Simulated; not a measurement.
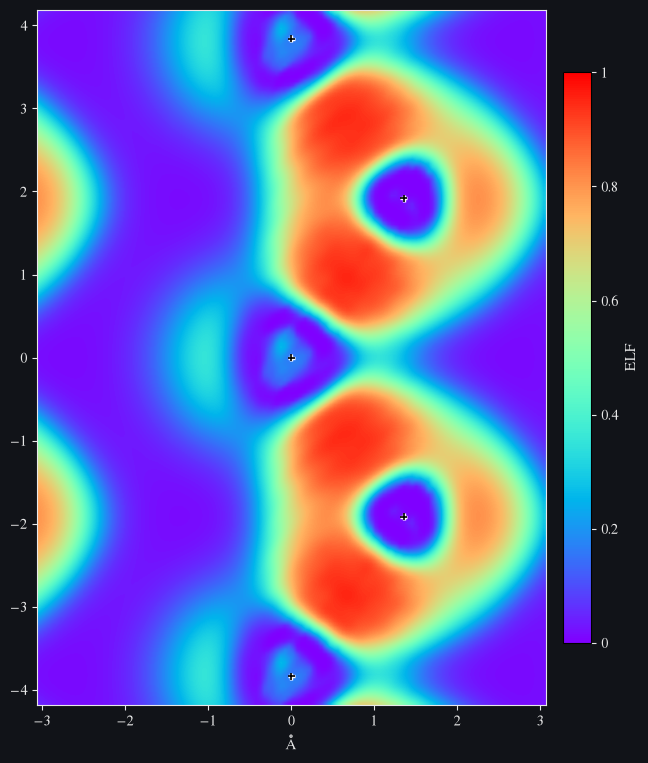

The electron localisation function on a plane through atoms (crosses mark nuclei in the plane).

Theory: DFT, PAW plane waves, PBE.

Candidates:
A. GaAs, a = 5.79 Å, b = 5.79 Å, c = 5.79 Å, α = 90.00°, β = 90.00°, γ = 90.00°. Space group F-43m; built by placing these elements on a known structure type.
B. AlP, a = 5.43 Å, b = 5.43 Å, c = 5.43 Å, α = 90.00°, β = 90.00°, γ = 90.00°. Space group F-43m; computed pressure about 4 GPa in this cell.

Which system is this?

Candidate B: AlP on the (110) plane of the conventional cell, which holds Al and P. Al–P (2.35 Å): the ELF peaks at about 0.95 between the atoms (a covalent bond).

Run times: of two timed runs behind this (inputs of 2 atoms), the shorter needed 22 s of wall time and the longer 25 s, on one thread (processor not recorded). The program was a development build.
